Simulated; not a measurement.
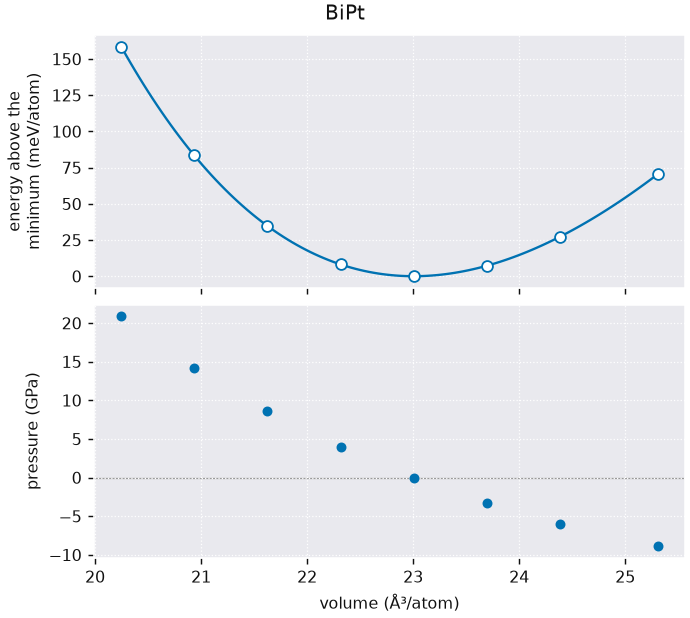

Computed with an electronic-structure code: third-order Birch-Murnaghan fit to density functional energies at scaled volumes of the given relaxed cell, shape and atoms relaxed at each volume (as far as symmetry leaves them free); energies count from the fitted minimum; plane waves with PAW datasets, Γ-centred k mesh. Level: r2SCAN, no spin polarisation.

- wave cutoff: 500 eV
- k mesh: 12×12×8
- occupations: Gaussian
- smearing width: 0.1 eV

Cell as given: a = 4.380 Å, b = 4.380 Å, c = 5.539 Å, α = 90.00°, β = 90.00°, γ = 120.00°; 4 atoms.

**Figure.** Energy above the minimum and pressure against volume for BiPt, space group P6_3/mmc (No. 194).

A third-order Birch–Murnaghan fit gives V0 = 23.01 Å³/atom, B0 = 119 GPa and B′ = 5.0. The energy above the minimum is 158.6 meV/atom at volume 20.246 Å³/atom and 70.5 meV/atom at 25.307 Å³/atom; the lowest computed point is at volume 23.007 Å³/atom (0.0 meV/atom), in a single well. The pressure falls from 20.87 GPa at volume 20.246 Å³/atom to −8.87 GPa at 25.307 Å³/atom, and changes sign near 23.01 Å³/atom. The solid is metallic at every point.

Wall time of the runs with 4 atoms in the input, where recorded: r2SCAN fixed-volume relaxation (7 runs), 2.2 to 2.6 min each; r2SCAN cell relaxation, 3.7 min. They ran on one thread of Arm Neoverse V2. This isn't a like-for-like benchmark. The hosts were shared, so the times are rough. The program was a development build.
